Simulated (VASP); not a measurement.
System: PtSeS.

The calculation's input:

```
SYSTEM = PtSeS
PREC = Accurate ; ENCUT = 520
EDIFF = 1E-6 ; ISMEAR = 0
SIGMA = 0.01 ; LREAL = .False.
LASPH = .True. ; NELM = 100
ALGO = Normal ; ISIF = 2
LWAVE = .False. ; LCHARG = .True.
GGA = CA ; LELF = .True.
LVHAR = .True. ; NBANDS = 18
```

Run with:

```sh
cat potpaw_LDA.64/Pt/POTCAR potpaw_LDA.64/Se/POTCAR potpaw_LDA.64/S/POTCAR > POTCAR
mpirun -np 1 vasp_std > vasp.out
```

Below, planes, directions and counts refer to the conventional cell (a = 3.64 Å, b = 3.64 Å, c = 5.17 Å, α = 90.00°, β = 90.00°, γ = 120.00°).

Space group P3m1; a structure from a database of computed crystals, not necessarily the ambient phase; not relaxed (largest force 0.3 eV/Å); computed pressure about −4 GPa in this cell.

Method: VASP 6.6.1, Kohn-Sham DFT of a periodic cell, LDA, VASP PAW LDA potentials, recommended.

**Predict the valence pseudo-density and electron localisation function between the atoms.**

Pt–S (2.42 Å): ρ at the midpoint is about 0.6 e/Å³; the ELF peaks at about 0.90 in the valence shell of S, 0.8 Å from its nucleus, and is about 0.50 at the midpoint.
Pt–Se (2.49 Å): the density is about 0.59 e/Å³ at the midpoint; the ELF is about 0.55 at the midpoint.

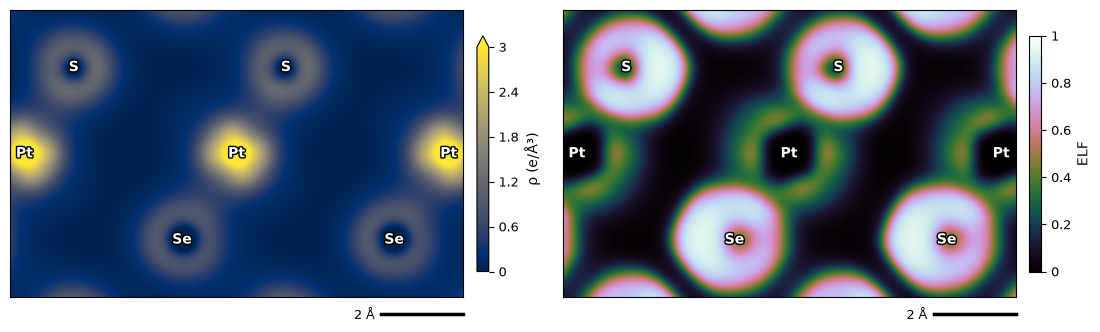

Computed valence pseudo-density and electron localisation function on the (110) plane of the conventional cell, in this order. 

Core electrons are frozen (PAW), and the valence fields are smoothed inside the atomic spheres.

The LDA single point behind this (3 atoms in its input) needed 43 s of wall time on one MPI rank of AMD EPYC 9R45 (Zen 5). The host was shared with other jobs.
